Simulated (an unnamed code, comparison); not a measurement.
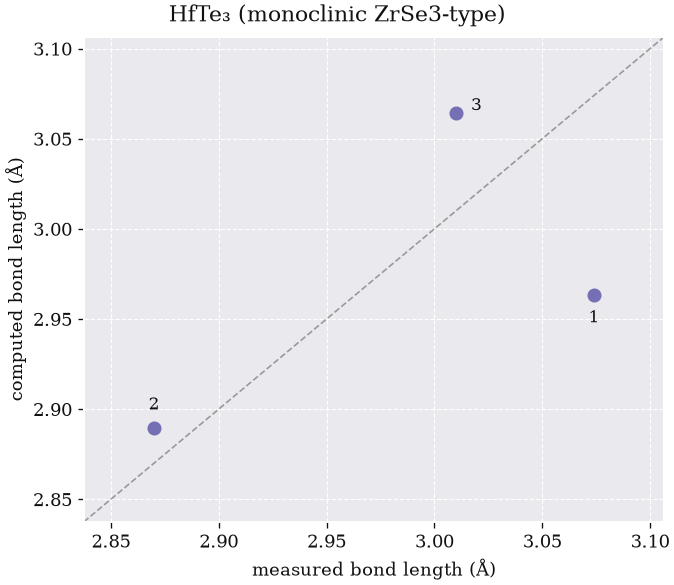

Method: density functional and related methods for the ideal system with static nuclei, beside a published experiment (unnamed code).

- measurement temperature: 295 K
- method: PBE
- wave cutoff: 420 eV
- k mesh: 6x10x4

Comparison of calculated and measured values of the bond length for HfTe₃ (monoclinic ZrSe3-type), space group P2_1/m (No. 11). The dashed line marks perfect agreement. Points: 1 = Hf-Te2(e) no.2; 2 = Te1(e)-Te3(e) no.1; 3 = Te1(e)-Te3(e) no.6.

The measurement: powder XRD, Rietveld refinement; powder.

The mean deviation, computed less measured, is −0.012 Å and the mean absolute deviation 0.061 Å. The largest miss is that of Hf-Te2(e) no.2: 2.964 computed against 3.074 Å measured. The values, computed (measured): Hf-Te2(e) no.2 2.964 (3.074); Te1(e)-Te3(e) no.1 2.889 (2.870); Te1(e)-Te3(e) no.6 3.064 (3.010).

Note: about the measurement of Hf-Te2(e) no.2: powder Rietveld refinement with constrained isotropic displacement factors; the paper's Te(1) is the tellurium outside the Te–Te pairs, labelled Te2(e) in the computation; the twofold distance matches by multiplicity; about the measurement of Te1(e)-Te3(e) no.1: powder Rietveld refinement with constrained isotropic displacement factors; same shorter Te–Te contact in the tellurium chains across the layer surface; site labels differ; about the measurement of Te1(e)-Te3(e) no.6: powder Rietveld refinement with constrained isotropic displacement factors; same longer Te–Te contact between the pairs; site labels differ.

Notes kept with the whole set of runs made for this paper; some concern runs or levels that aren't shown here:
- The PBE+D3(BJ) cell is sensitive to the k mesh: b moves from 3.747 to 3.832 Å between the 4×6×2 mesh of the earlier, looser relaxation and the final 6×10×4 mesh; a still denser mesh was not tried.
- Cells, moduli and phonons were computed without spin-orbit coupling.

Time and hardware: 7 of the runs behind this (unnamed code; inputs of 8 atoms) needed 7.2 s to 5.9 min of wall time each (median 3.2 min), on 4 threads of Intel Xeon Platinum 8488C (Sapphire Rapids). Of these: PBE+D3(BJ) single point, 7.2 s; PBE+D3(BJ) cell relaxation (2 runs), 88 s to 4 min each; PBE cell relaxation, 5.9 min. Launch command: `dft run input.yaml --threads 4 --pin off --max-ram 10240MiB --backend cpu --events-out ev --progress --plain --runs-dir out`. The times give a sense of scale, and aren't a controlled comparison. The hosts were shared, and the unnamed code was a development build.
